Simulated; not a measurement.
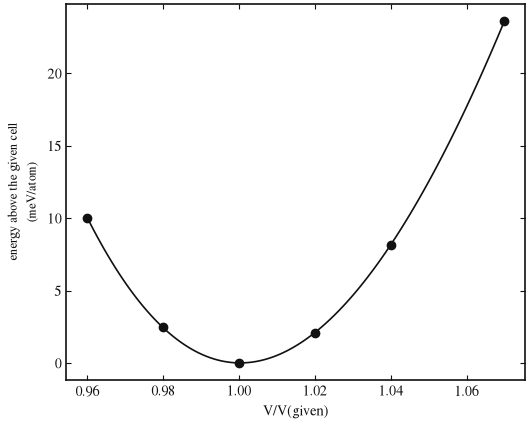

The plot gives the computed energy above the given cell against V/V(given) for SnAu, space group P6_3/mmc (No. 194).

The given structure:
```
CELL_PARAMETERS angstrom
4.40702 0.00000 0.00000
-2.20351 3.81659 0.00000
0.00000 0.00000 5.62535
ATOMIC_POSITIONS crystal
Sn 0.33333 0.66667 0.25000
Sn 0.66667 0.33333 0.75000
Au 0.00000 0.00000 0.00000
Au 0.00000 0.00000 0.50000
```

Computed with an electronic-structure code: plane-wave density functional theory, PAW datasets, Gaussian smearing 0.05 eV: equation of state, the given cell scaled in volume with shape and atoms relaxed at each volume (as far as symmetry leaves them free); third-order Birch-Murnaghan fit. Level: PBE, spin-orbit.

PAW set soft_2; wave cutoff 420 eV; k mesh 10×10×6; symmetry use detected.

V(given) is 23.65 Å³/atom.

From this curve and the settings, what does the calculation give for the pressure at the same points?

The pressure falls from 3.473 GPa at V/V(given) 0.96 to −4.247 GPa at 1.07, and changes sign near 1.00.

```json
{"V/V(given)": "0.96", "pressure (GPa)": "3.473"}
{"V/V(given)": "0.98", "pressure (GPa)": "1.663"}
{"V/V(given)": "1.00", "pressure (GPa)": "0.039"}
{"V/V(given)": "1.02", "pressure (GPa)": "-1.402"}
{"V/V(given)": "1.04", "pressure (GPa)": "-2.672"}
{"V/V(given)": "1.07", "pressure (GPa)": "-4.247"}
```

Cost: 6 of the runs behind this (inputs of 4 atoms) took 39 s to 3 min of wall time each (median 67 s), on 4 threads of AMD EPYC 7R43 (Zen 3). Launch command: `dft run input.yaml --threads 4 --pin off --max-ram 7168MiB --backend cpu --events-out ev --progress --plain --runs-dir out`. The hosts were shared, so the times are rough. The program was a development build.
